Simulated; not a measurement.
```xyz
8
Lattice="0.0000 6.2929 0.0639 -3.6142 0.0000 0.0000 0.0000 -2.0372 6.0082" Properties=species:S:1:pos:R:3 pbc="T T T"
Li   -1.8071    3.1464    0.0319
Li    0.0000    0.0000    0.0000
Sc   -1.8071   -1.0186    3.0041
Sc    0.0000    2.1278    3.0360
S    -1.8071    1.0711    1.6101
S     0.0000    4.2176    1.6421
S    -1.8071    3.1845    4.4619
S     0.0000    0.0381    4.4300
```

Space group C2/m; a structure from a database of computed crystals, not necessarily the ambient phase; changed on purpose from its base cell (strained and moved within a subgroup); not relaxed (largest force 0.5 eV/Å); computed pressure about 2 GPa in this cell.

Theory: DFT PBEsol, scalar-relativistic, plane waves, PAW.

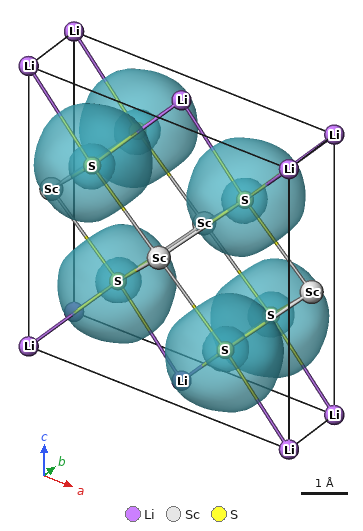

LiScS2. Isosurface of the electron localisation function at 0.65 (cyan), seen slightly off an axis. Only the valence region is drawn (cores and ρ < 0.01 e/Å³ removed). Sticks mark near contacts.

In a PAW calculation such maps are meaningful between the atoms, not at the nuclei.

> Describe the localisation domains.

At this value the surface marks out four regions wrapped around S (the valence shell of each), counted in one cell of 8 atoms. Any copies at cell faces, edges or corners count once. Profiles from the grid: Sc–S (2.51 Å): the ELF peaks at about 0.85 in the valence shell of S, 0.8 Å from its nucleus, and is about 0.45 at the midpoint. Li–S (2.61 Å): the ELF peaks at about 0.85 in the valence shell of S, 0.8 Å from its nucleus, and falls to about 0 next to Li: a largely ionic contact.

> Does the calculation make it a metal, or give it a gap?

It is gapped, with a Kohn–Sham gap of 1.3 eV at the computed k-points (the band edges may lie off the mesh, which would make the gap smaller).

Timing: the PBEsol single point behind this (4 atoms in its input) took 31 s of wall time on one thread (processor not recorded). The command was `dft run input.yaml --threads 1 --pin off --max-ram 1331MiB --backend cpu --events-out ev --progress --plain --runs-dir out`. The program was a development build.
